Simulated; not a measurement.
System: InP (space group P6_3mc).

Calculation: plane-wave DFT, no spin polarisation; energies at scaled volumes of the given cell, shape and fractions fixed, counted from the fit's minimum, third-order Birch-Murnaghan fit. All runs: no spin polarisation.

```
       setting        value
        k mesh        7×7×4
   occupations  Fermi–Dirac
smearing width      0.05 eV
    potentials   built-in PAW
```

Settings that differ: r2SCAN: density cutoff 2000 eV, wave cutoff 500 eV; LDA: density cutoff 1680 eV, wave cutoff 420 eV.

Describe the result: the pressure against volume, with one curve for each functional. The cases: r2SCAN; LDA.

The fitted equilibrium volumes, smallest first, are LDA 24.71, r2SCAN 25.76 Å³/atom. The fitted bulk moduli, smallest first, are r2SCAN 68.1, LDA 71.3 GPa. For r2SCAN, the pressure falls from 4.96 GPa at volume 24.18 Å³/atom to −3.41 GPa at 27.27 Å³/atom, and changes sign near 25.76 Å³/atom. For LDA, the pressure falls from 1.61 GPa at volume 24.18 Å³/atom to −5.54 GPa at 27.27 Å³/atom, and changes sign near 24.71 Å³/atom.

r2SCAN:
```csv
volume (Å³/atom),pressure (GPa)
24.18,4.96
24.70,3.15
25.21,1.53
25.73,0.08
26.24,-1.21
26.76,-2.37
27.27,-3.41
```

LDA:
```csv
volume (Å³/atom),pressure (GPa)
24.18,1.61
24.70,0.03
25.21,-1.37
25.73,-2.61
26.24,-3.71
26.76,-4.69
27.27,-5.54
```

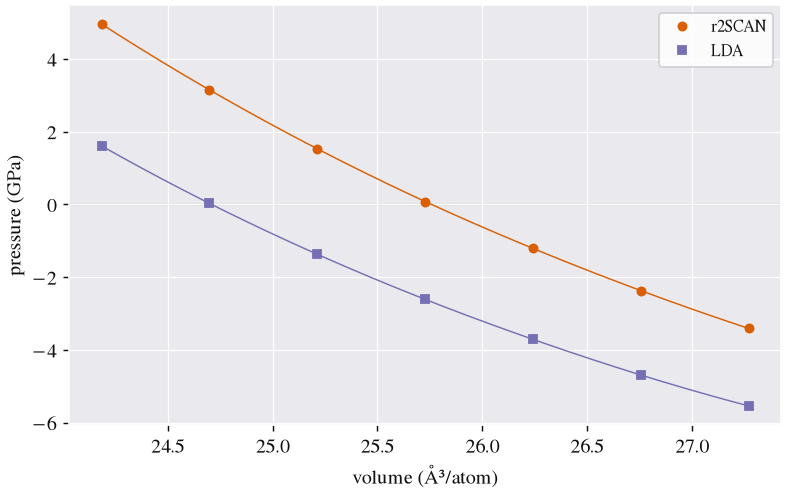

Caveats: shape and atomic fractions are frozen while scaling, which makes layered, chain and framework solids too stiff.

Wall-clock times with 4 atoms in the input: LDA single point (7 runs), 3.2 to 4.9 s each; r2SCAN single point (7 runs), 6.8 to 8.8 s each; LDA equation of state, 27 s; r2SCAN equation of state, 54 s. They ran on one thread of Intel Xeon at 2.3 GHz. Each time covers all that its run computed. The hosts were shared, so the times are rough. The program was a development build.
